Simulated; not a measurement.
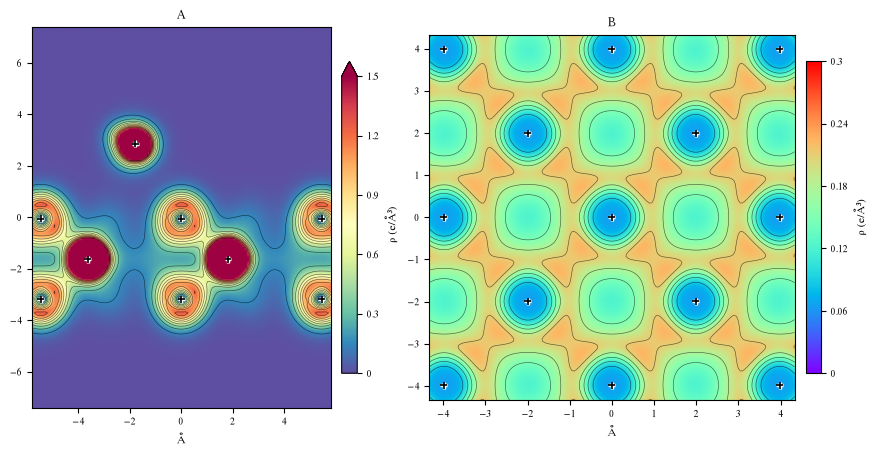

The valence electron density of 2 systems, each on a plane through atoms (crosses mark nuclei in the plane).

Method: DFT PBE+D3(BJ), scalar-relativistic, plane waves, PAW.

System 1: Al, the (010) plane of the standardised cell. Space group Immm; changed on purpose from its base cell (strain +0.0050 x Voigt [0, 0, 0, 0, 0, 1], atoms carried along); computed without spin polarisation.

System 2: Mo4H2S8O (slab), the (110) plane of the calculation cell, a cut from vacuum to vacuum. Computed without spin polarisation.

```
CELL_PARAMETERS angstrom
6.30590 0.00000 0.00000
-3.15295 5.46107 0.00000
0.00000 0.00000 21.97543
ATOMIC_POSITIONS crystal
S 0.66667 0.33333 0.36404
S 0.66667 0.83333 0.36404
S 0.16667 0.33333 0.36404
S 0.16667 0.83333 0.36404
Mo 0.33349 0.16678 0.43549
Mo 0.33296 0.66644 0.43542
Mo 0.83350 0.16721 0.43523
Mo 0.83340 0.66630 0.43544
S 0.66694 0.33304 0.50680
S 0.66706 0.83421 0.50644
S 0.16611 0.33306 0.50675
S 0.16666 0.83330 0.50685
O 0.52337 0.51775 0.63924
H 0.36582 0.48442 0.65500
H 0.57847 0.66475 0.61478
```

Question: Which map belongs to which system?

Answer: Panel A is system 2, Mo4H2S8O: the plane holds S, Mo and O. Mo–S (2.40 Å): ρ at the midpoint is about 0.62 e/Å³. Panel B is system 1, Al: the plane holds Al. Al–Al (2.82 Å): ρ at the midpoint is about 0.21 e/Å³.

Run times: of two timed runs behind this (PBE+D3(BJ) single point), the shorter needed 5.4 s of wall time and the longer 7.6 s, on 1 to 4 threads of AMD EPYC 9R45 (Zen 5) or Intel Xeon 6975P-C (Granite Rapids). Launch command of the longer: `dft run input.yaml --threads 1 --pin off --max-ram 2560MiB --backend cpu --events-out ev --progress --plain --runs-dir out`. The hosts were shared with other jobs. The program was a development build.
